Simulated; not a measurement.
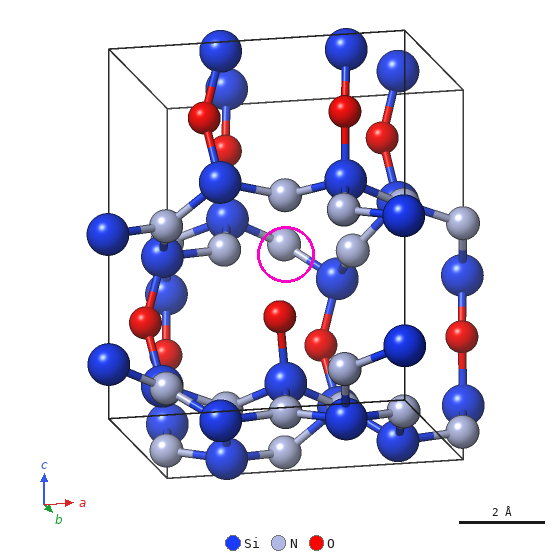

The image is a ball-and-stick drawing of a crystal, viewed from a general direction. The wireframe shows the supercell. The host is Si₂N₂O, in a cell of 40 sites, and the cell is neutral. A ring marks the defect's site.

What kind of defect was put in?

A silicon vacancy. Around the empty site lie three N and one O at about 1.8 to 2.0 Å.

Theory: DFT PBE, scalar-relativistic, plane waves, PAW. Numerical settings: a basis cut at 420 eV, k-grid 2×2×2, Gaussian smearing of 0.01 eV, collinear spins.

Does the defective cell carry a moment?

Yes, a net moment of 4.0 μB per cell in this solution.

The atoms were relaxed in the host's cell with DFT PBE, scalar-relativistic, plane waves, PAW.

The PBE relaxation behind this (39 atoms in its input) needed 84 s on 4 threads of Arm Neoverse V1, with a peak memory of 1.6 GiB. The machine was shared, so the time is rough. The program was a development build.
